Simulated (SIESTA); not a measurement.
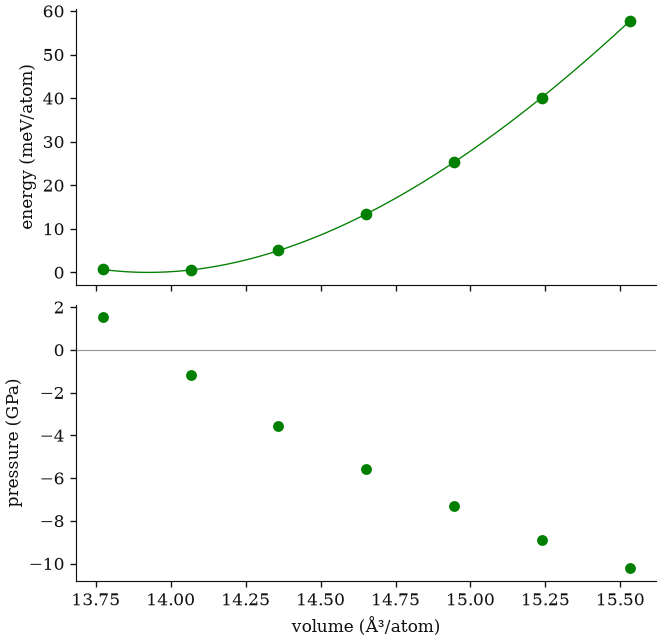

The picture above shows the energy and pressure against volume for Cu₃Sn, space group Fm-3m (No. 225).

Cell as given: a = 4.360 Å, b = 4.360 Å, c = 4.360 Å, α = 60.00°, β = 60.00°, γ = 60.00°; 4 atoms.

Method: DFT in numerical atomic orbitals with pseudopotentials, no spin polarisation; energies at scaled volumes of the given cell, shape and fractions fixed, counted from the fit's minimum, third-order Birch-Murnaghan fit (SIESTA 5.4.2). Level: PBEsol.

```json
{"setting": "k mesh", "value": "8×8×8"}
{"setting": "occupations", "value": "Fermi–Dirac"}
{"setting": "smearing width", "value": "0.05 eV"}
{"setting": "potentials", "value": "PseudoDojo 0.4 standard, converted to PSML, two zetas on semicore shells"}
{"setting": "program settings", "value": "basis DZP, mesh cutoff 800 Ry"}
```

Tabulate the plotted points.

```
volume (Å³/atom)  energy (meV/atom)  pressure (GPa)
           13.77               0.70            1.53
           14.07               0.47           -1.17
           14.36               5.05           -3.56
           14.65              13.43           -5.56
           14.95              25.27           -7.32
           15.24              40.14           -8.90
           15.53              57.69          -10.23
```

Limits of the calculation: mulliken charges of long orbitals; short basis over semicore shells.

Run time: the PBEsol equation of state behind this (4 atoms in its input) took 15 min on one thread of Arm Neoverse V1. The host was shared with other jobs, which can slow a run.
